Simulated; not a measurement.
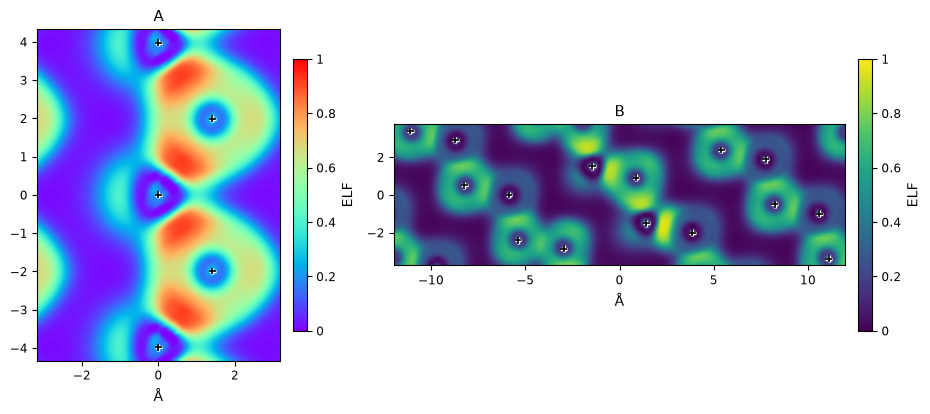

The ELF of 2 systems, each on a plane through atoms (crosses mark nuclei in the plane).

Level of theory: DFT LDA, scalar-relativistic, plane waves, PAW.

System 1: Al2Ga5As7 (interface cell), the (111) plane of the calculation cell. 

System 2: AlAs, the (110) plane of the conventional cell. Space group F-43m; a structure from a database of computed crystals, not necessarily the ambient phase.

```
CELL_PARAMETERS angstrom
5.62902 0.00000 0.00000
0.00000 0.00000 -5.62902
0.00000 5.62902 0.00000
ATOMIC_POSITIONS crystal
Al 0.50000 0.50000 0.00000
Al 0.00000 0.50000 0.50000
Al 0.00000 0.00000 0.00000
Al 0.50000 0.00000 0.50000
As 0.25000 0.75000 0.25000
As 0.75000 0.75000 0.75000
As 0.75000 0.25000 0.25000
As 0.25000 0.25000 0.75000
```

**Match each panel to its system.**

Panel A is system 2, AlAs: the plane holds Al and As. Al–As (2.44 Å): the ELF peaks at about 0.90 between the atoms: a shared electron pair. Panel B is system 1, Al2Ga5As7: the plane holds As, Ga and Al. Ga–As (2.42 Å): the ELF peaks at about 0.75 between the atoms.

Of two timed runs behind this (LDA cell relaxation; inputs of 2 to 14 atoms), the shorter needed 2.4 s of wall time and the longer 33 min, on 4 threads of Arm Neoverse V1. Launch command: `dft run input.yaml --threads 4 --pin off --max-ram 8192MiB --backend cpu --events-out ev --progress --plain --runs-dir out`. The hosts were shared, and the program was a development build.
